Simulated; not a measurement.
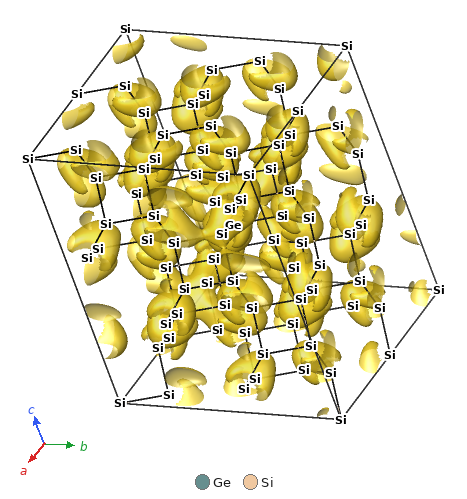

Ge on a silicon site in Si (64-site supercell, charge −1 at the neutral defect's positions). Change of density from the neutral defect, for each electron added, positive where density is gained: yellow surfaces at +0.0015, none at −0.0015 1/Å³, in the supercell (defect at the centre) seen at an oblique angle (the regions close to the nuclei are left out). Cores are masked to 0.8 Å (Ge) and 0.8 Å (Si).

Host space group I4/mmm; k mesh 1×1×1 (Γ alone, too coarse to place levels well against the band edges), Gaussian smearing of 0.05 eV; spin-polarised; the charge is compensated by a uniform background, with no correction for the cell's size. The host cell comes from a database of computed structures, not from a measurement. The defect started at one place with small seeded moments; other sites and spin states weren't tried.

Computed with an electronic-structure code, DFT PBE, scalar-relativistic, plane waves, PAW.

The plotted fields are those of the smooth pseudo-waves, so they aren't physical inside the PAW spheres.

> Does the defect hold the charge?

The map is the change of the whole density, so it holds the host's screening as well as the carrier: under 10 % of it stands above the even share that like atoms far from the site hold, and about 10 % lies on the five atoms within 2.5 Å of the site, out of 64. Shares are sums over atomic cells sized by the Bader volumes. The moment goes from 0.0 to 0.7 μB; a value that isn't whole means levels partly filled, by the smearing or over the k-points. The charged cell has no gap at its Fermi level and the moment changes by less than the charge: the charge is exchanged largely with partly filled bands or levels, so in this small cell it isn't a clean charge state of the defect, whatever the isolated defect does.

Run times: 8.5 min (charged defect), 8.3 s (perfect supercell) and 8 min (neutral defect), on 4 threads of Arm Neoverse N1, on a shared host.
